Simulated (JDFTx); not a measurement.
**La: single-point calculation at one volume of an equation of state**

The run: single-point calculation at one volume of an equation of state of La (2 atoms in the cell). Method and program: Kohn-Sham DFT of a periodic cell, PBE, PseudoDojo-SR-PBE-0.5-standard, no spin polarisation (JDFTx 1.7.0 (patched build)).

The structure derives from an entry of the Crystallography Open Database. The run did not end well. It belongs to a series of runs on one base structure; here: volume scaled by 0.94.

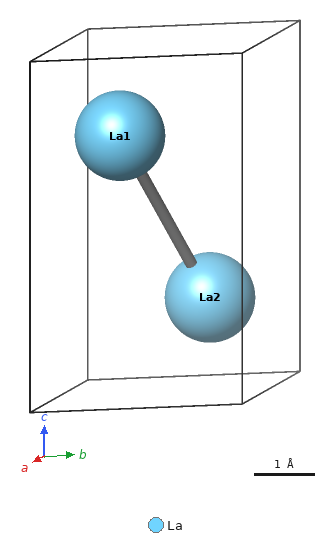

The structure as given in the input (ball-and-stick view of the cell of the calculation, seen slightly off an axis; atoms are numbered from 1 in the order of the input). Near neighbours in the crystal (not all of them lie inside the picture): La has 12 La at 3.65 to 3.67 Å.

### Outcome

```csv
quantity,value
outcome,not converged
space group (tolerance 0.01 Å),P6₃/mmc (194)
electrons treated,22
free energy,−1737.0124 eV
Fermi energy,12.087 eV
gap on the k-point mesh,none (metallic)
pressure,2.37 GPa
largest force (length of the vector),under 0.001 eV/Å
hardware,"1 thread of Intel Xeon (Sapphire Rapids), 16 GiB of memory available, shared host"
wall time,16 min
peak memory,0.46 GiB
```

### What went wrong

The run did not converge. Its last values are not results. Further notes kept with the run: electrons: none of the convergence criteria satisfied. Notes on the run: WARNING: the last solve of the electrons (or of bands or displaced states from it) ended unconverged.

### Input
```
lattice \
    6.9418104786    -3.4709052392     0.0000000000 \
    0.0000000000     6.0117842227     0.0000000000 \
    0.0000000000     0.0000000000    11.2364772280
coords-type Lattice
ion La     0.6666666667     0.3333333333     0.7500000000 1
ion La     0.3333333333     0.6666666667     0.2500000000 1

ion-species pseudo/La.upf
elec-cutoff 55 440
elec-ex-corr gga-PBE
kpoint-folding 8 8 5
elec-smearing Fermi 0.0018374661
elec-n-bands 17
electronic-SCF nIterations 100 energyDiffThreshold 1e-09
electronic-minimize nIterations 30 energyDiffThreshold 1e-7
forces-output-coords Cartesian

dump-name run.$VAR
dump End Ecomponents EigStats BandEigs Kpoints Forces Stress
```

Command:
```bash
jdftx -c 1 -i La.in -o La.out
```

### Log
```
*************** JDFTx 1.7.0 (patched build) ***************

Input parsed successfully to the following command list (including defaults):
[... the input with its defaults ...]

---------- Setting up symmetries ----------

Found 24 point-group symmetries of the bravais lattice
Found 24 space-group symmetries with basis
Applied RMS atom displacement 4.00786e-10 bohrs to make symmetries exact.

---------- Initializing the Grid ----------
R =
[      6.94181     -3.47091            0  ]
[            0      6.01178            0  ]
[            0            0      11.2365  ]
unit cell volume = 468.928
G =
[   0.905122   0.522572         -0  ]
[          0    1.04514          0  ]
[          0         -0   0.559178  ]
Minimum fftbox size, Smin = [  68  68  108  ]
Chosen fftbox size, S = [  70  70  108  ]

---------- Initializing tighter grid for wavefunction operations ----------
R =
[      6.94181     -3.47091            0  ]
[            0      6.01178            0  ]
[            0            0      11.2365  ]
unit cell volume = 468.928
G =
[   0.905122   0.522572         -0  ]
[          0    1.04514          0  ]
[          0         -0   0.559178  ]
Minimum fftbox size, Smin = [  48  48  76  ]
Chosen fftbox size, S = [  48  48  80  ]

---------- Exchange Correlation functional ----------
Initalized PBE GGA exchange.
Initalized PBE GGA correlation.

---------- Setting up pseudopotentials ----------
Width of ionic core gaussian charges (only for fluid interactions / plotting) set to 0

Reading pseudopotential file 'pseudo/La.upf':
  'La' pseudopotential, 'PBE' functional
  Generated using ONCVPSP code by D. R. Hamann
  11 valence electrons, 4 orbitals, 8 projectors, 1001 radial grid points, with lMax = 3
    5S    l: 0   occupation:  2.0   eigenvalue: -1.430438
    5P    l: 1   occupation:  6.0   eigenvalue: -0.823200
    5D    l: 2   occupation:  1.0   eigenvalue: -0.113570
    6S    l: 0   occupation:  2.0   eigenvalue: -0.135224
  Core radius for overlap checks: 1.97 bohrs.

Initialized 1 species with 2 total atoms.

Folded 1 k-points by 8x8x5 to 320 k-points.

---------- Setting up k-points, bands, fillings ----------
Reduced to 30 k-points under symmetry.
Computing the number of bands and number of electrons
Calculating initial fillings.
nElectrons:  22.000000   nBands: 17   nStates: 30

----- Setting up reduced wavefunction bases (one per k-point) -----
average nbasis = 9135.922 , ideal nbasis = 9135.753

---------- Setting up ewald sum ----------
Optimum gaussian width for ewald sums = 2.761259 bohr.
Real space sum over 1521 unit cells with max indices [  6  6  4  ]
Reciprocal space sum over 2057 terms with max indices [  5  5  8  ]

---------- Allocating electronic variables ----------
Initializing wave functions:  linear combination of atomic orbitals
La pseudo-atom occupations:   s ( 2 2 )  p ( 6 )  d ( 1 )
	FillingsUpdate:  mu: +0.460504049  nElectrons: 22.000000
LCAOMinimize: Iter:   0  F: -63.7829439237765499  |grad|_K:  9.028e-05  alpha:  1.000e+00
	FillingsUpdate:  mu: +0.460306548  nElectrons: 22.000000
LCAOMinimize: Iter:   1  F: -63.7829899464456744  |grad|_K:  5.642e-06  alpha:  8.565e-01  linmin: -9.674e-03  cgtest:  1.066e-01
LCAOMinimize: Encountered beta<0, resetting CG.
	FillingsUpdate:  mu: +0.460301093  nElectrons: 22.000000
LCAOMinimize: Iter:   2  F: -63.7829901120870915  |grad|_K:  7.174e-07  alpha:  7.867e-01  linmin: -4.834e-04  cgtest:  2.644e-03
	FillingsUpdate:  mu: +0.460300349  nElectrons: 22.000000
LCAOMinimize: Iter:   3  F: -63.7829901151579364  |grad|_K:  3.165e-08  alpha:  9.030e-01  linmin:  4.396e-03  cgtest: -2.598e-02
LCAOMinimize: Converged (|Delta F|<1.000000e-06 for 2 iters).

-------- Electronic minimization -----------
Will mix electronic density at each iteration.
	FillingsUpdate:  mu: +0.460300349  nElectrons: 22.000000
	FillingsUpdate:  mu: +0.452701483  nElectrons: 22.000000
SCF: Cycle:  0   F: -63.817955568971612   dF: -3.497e-02   |Residual|: 4.205e-02   |deigs|: 1.053e-02
	FillingsUpdate:  mu: +0.450277159  nElectrons: 22.000000
SCF: Cycle:  1   F: -63.820642555318706   dF: -2.687e-03   |Residual|: 2.126e-02   |deigs|: 6.303e-03
	FillingsUpdate:  mu: +0.447905962  nElectrons: 22.000000
SCF: Cycle:  2   F: -63.822202347497623   dF: -1.560e-03   |Residual|: 4.743e-03   |deigs|: 6.095e-03
	FillingsUpdate:  mu: +0.447691516  nElectrons: 22.000000
SCF: Cycle:  3   F: -63.823156366250721   dF: -9.540e-04   |Residual|: 1.896e-03   |deigs|: 9.063e-04
	FillingsUpdate:  mu: +0.447256365  nElectrons: 22.000000
SCF: Cycle:  4   F: -63.824019313958509   dF: -8.629e-04   |Residual|: 6.691e-04   |deigs|: 9.522e-04
	FillingsUpdate:  mu: +0.446944015  nElectrons: 22.000000
SCF: Cycle:  5   F: -63.824830715103182   dF: -8.114e-04   |Residual|: 1.238e-03   |deigs|: 8.777e-04
	FillingsUpdate:  mu: +0.446670669  nElectrons: 22.000000
SCF: Cycle:  6   F: -63.825605154050017   dF: -7.744e-04   |Residual|: 1.062e-03   |deigs|: 9.670e-04
	FillingsUpdate:  mu: +0.446412205  nElectrons: 22.000000
SCF: Cycle:  7   F: -63.826304072962756   dF: -6.989e-04   |Residual|: 1.212e-03   |deigs|: 1.083e-03
	FillingsUpdate:  mu: +0.446154027  nElectrons: 22.000000
SCF: Cycle:  8   F: -63.826943680544019   dF: -6.396e-04   |Residual|: 1.876e-03   |deigs|: 1.220e-03
	FillingsUpdate:  mu: +0.445906304  nElectrons: 22.000000
SCF: Cycle:  9   F: -63.827552732223062   dF: -6.091e-04   |Residual|: 2.169e-03   |deigs|: 1.398e-03
	FillingsUpdate:  mu: +0.445670938  nElectrons: 22.000000
[... 80 further cycles ...]
SCF: Cycle: 90   F: -63.834029059896778   dF: -3.606e-08   |Residual|: 1.246e-04   |deigs|: 1.624e-05
	FillingsUpdate:  mu: +0.444181019  nElectrons: 22.000000
SCF: Cycle: 91   F: -63.834029097392673   dF: -3.750e-08   |Residual|: 1.285e-04   |deigs|: 6.593e-06
	FillingsUpdate:  mu: +0.444184912  nElectrons: 22.000000
SCF: Cycle: 92   F: -63.834029139623212   dF: -4.223e-08   |Residual|: 8.096e-05   |deigs|: 1.155e-05
	FillingsUpdate:  mu: +0.444183624  nElectrons: 22.000000
SCF: Cycle: 93   F: -63.834029166612041   dF: -2.699e-08   |Residual|: 9.974e-05   |deigs|: 8.719e-06
	FillingsUpdate:  mu: +0.444183235  nElectrons: 22.000000
SCF: Cycle: 94   F: -63.834029198076458   dF: -3.146e-08   |Residual|: 1.089e-04   |deigs|: 6.977e-06
	FillingsUpdate:  mu: +0.444183241  nElectrons: 22.000000
SCF: Cycle: 95   F: -63.834029223780703   dF: -2.570e-08   |Residual|: 1.129e-04   |deigs|: 5.788e-06
	FillingsUpdate:  mu: +0.444182823  nElectrons: 22.000000
SCF: Cycle: 96   F: -63.834029243030841   dF: -1.925e-08   |Residual|: 1.221e-04   |deigs|: 6.264e-06
	FillingsUpdate:  mu: +0.444183121  nElectrons: 22.000000
SCF: Cycle: 97   F: -63.834029264507578   dF: -2.148e-08   |Residual|: 1.280e-04   |deigs|: 6.255e-06
	FillingsUpdate:  mu: +0.444184644  nElectrons: 22.000000
SCF: Cycle: 98   F: -63.834029289604928   dF: -2.510e-08   |Residual|: 1.074e-04   |deigs|: 6.408e-06
	FillingsUpdate:  mu: +0.444184745  nElectrons: 22.000000
SCF: Cycle: 99   F: -63.834029306423169   dF: -1.682e-08   |Residual|: 1.094e-04   |deigs|: 4.846e-06
SCF: None of the convergence criteria satisfied after 100 iterations.

Setting wave functions to eigenvectors of Hamiltonian

# Stress tensor in Cartesian coordinates [Eh/a0^3]:
[ -8.16133e-05            0            0  ]
[            0 -8.16133e-05            0  ]
[            0            0 -7.86431e-05  ]

# Ionic positions in lattice coordinates:
ion La   0.666666666666667   0.333333333333333   0.750000000000000 1
ion La   0.333333333333333   0.666666666666667   0.250000000000000 1

# Forces in Cartesian coordinates:
force La   0.000000000000000   0.000000000000000  -0.000000000000000 1
force La  -0.000000000000000  -0.000000000000000  -0.000000000000000 1

# Energy components:
   Eewald =      -56.6729619308277037
       EH =        6.8246658675924028
     Eloc =      -28.0383044037344717
      Enl =        7.3242789138997564
      Exc =      -16.7785255876812265
 Exc_core =        6.3754004438615937
       KE =       17.1327541188439163
-------------------------------------
     Etot =      -63.8326925780457373
       TS =        0.0013367283774336
-------------------------------------
        F =      -63.8340293064231687

IonicMinimize: Iter:   0  F: -63.834029306423169  |grad|_K:       -nan
IonicMinimize: None of the convergence criteria satisfied after 0 iterations.

#--- Lowdin population analysis ---
# oxidation-state La +0.105 +0.105

Dumping 'run.eigStats' ...
	eMin: -0.761030 at state 0 ( [ +0.000000 +0.000000 +0.000000 ] spin 0 )
	HOMO: +0.443025 at state 26 ( [ +0.250000 +0.250000 +0.400000 ] spin 0 )
	mu  : +0.444185
	LUMO: +0.444336 at state 6 ( [ +0.000000 +0.250000 +0.000000 ] spin 0 )
	eMax: +0.530946 at state 12 ( [ +0.000000 +0.500000 +0.000000 ] spin 0 )
	HOMO-LUMO gap: +0.001311
	Optical gap  : +0.004921 at state 24 ( [ +0.250000 +0.250000 +0.000000 ] spin 0 )
WARNING: the last solve of the electrons (or of bands or displaced states from it) ended unconverged.
Done!
```
